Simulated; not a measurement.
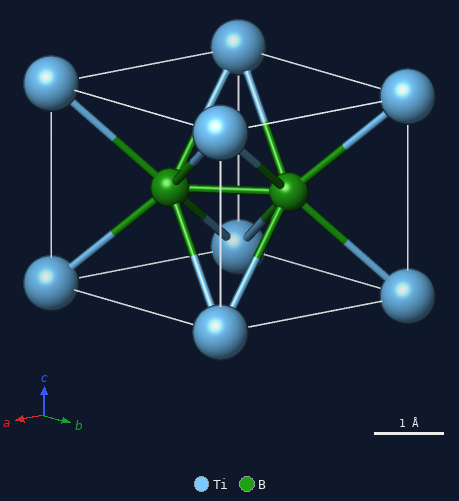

Lattice vibrations of a crystal of TiB2, at the zone centre. Style: ball-and-stick. Shown: the cell of the calculation, from a free direction.

These are results of DFT PBE, scalar-relativistic, plane waves, PAW, not measurements. Set-up: plane-wave cutoff 420 eV; k-point mesh 18 × 18 × 14; occupations fermi dirac; smearing width 0.15 eV; no spin polarisation.

The frequencies depend somewhat on the k-mesh and the smearing.

Which optical modes does it have, at what frequencies, and is it stable there?

The calculation's cell holds 3 atoms, so there are 6 optical modes, in 4 levels. The optical modes span E₁u + A₂u + B₁g + E₂g. No level is unstable.

```tsv
level	symmetry	frequency (cm⁻¹)	activity
1	E₁u	509	infrared-active
2	A₂u	510	infrared-active
3	B₁g	554	silent
4	E₂g	884	Raman-active
```

In this calculation the crystal has no gap, so free carriers would screen its infrared response.

The modes drawn as arrows (one member of each degenerate set):

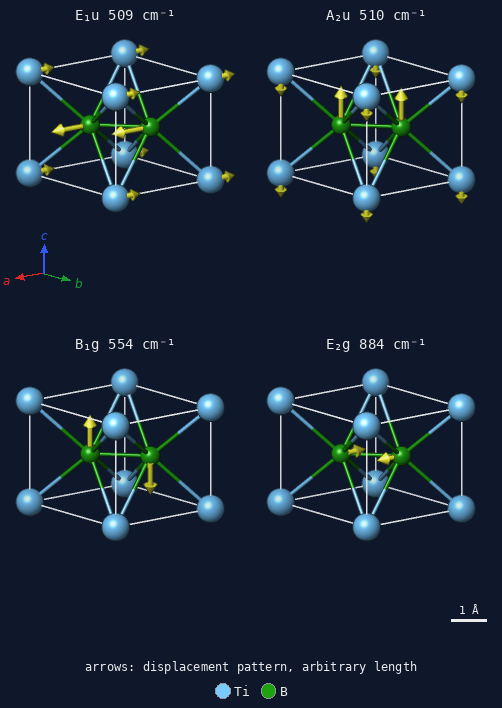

The PBE phonon run behind this took 16 min of wall time on one thread of Intel Xeon at 2.7 GHz, with a peak memory of 1.5 GiB. The command was `dft run input.yaml --threads 1 --pin off --max-ram 2560MiB --backend cpu --events-out ev --progress --plain --runs-dir out`. The host was shared, so the time is rough. The program was a development build.
